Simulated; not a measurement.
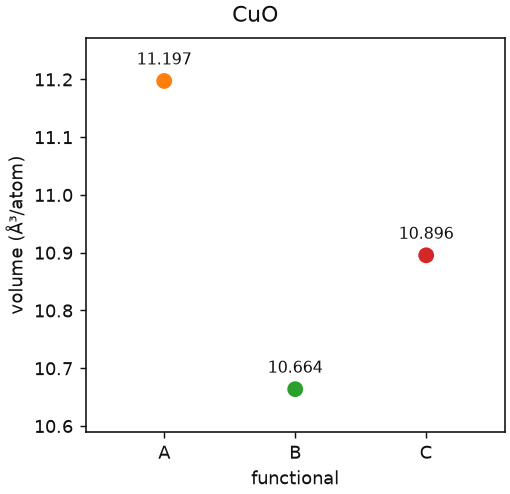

The plot gives the computed volume by functional for CuO, space group Cccm (No. 66). The labels are replaced by letters. In alphabetical order the cases are: PBE; PBE+D3(BJ); PBEsol.

The given structure:
```xyz
4
Lattice="1.9910 -2.1536 0.0000 1.9910 2.1536 0.0000 0.0000 0.0000 5.1559" Properties=species:S:1:pos:R:3 pbc="T T T"
Cu    0.9955    1.0768    0.0000
Cu    0.9955   -1.0768    2.5780
O     1.9910    0.0000    1.2890
O     1.9910    0.0000    3.8669
```

Method: volume and cell lengths of one structure relaxed by several density functionals; plane waves with PAW datasets, Γ-centred k mesh. All runs: no spin polarisation.

occupations Gaussian; smearing width 0.1 eV.

The space group named is that of the starting cell.

Q: Which letter stands for which functional?

A: A: PBE (11.2 Å³/atom); B: PBEsol (10.7 Å³/atom); C: PBE+D3(BJ) (10.9 Å³/atom).

Keep in mind: no spin polarisation, a magnetic state may lie lower.

Wall-clock times with 4 atoms in the input, where recorded: PBE+D3(BJ) cell relaxation, 2.5 min; PBEsol cell relaxation, 2.8 min; PBE cell relaxation, 4 min. They ran on one thread of Arm Neoverse V1. Each time covers all that its run computed. The hosts were shared, and the program was a development build.
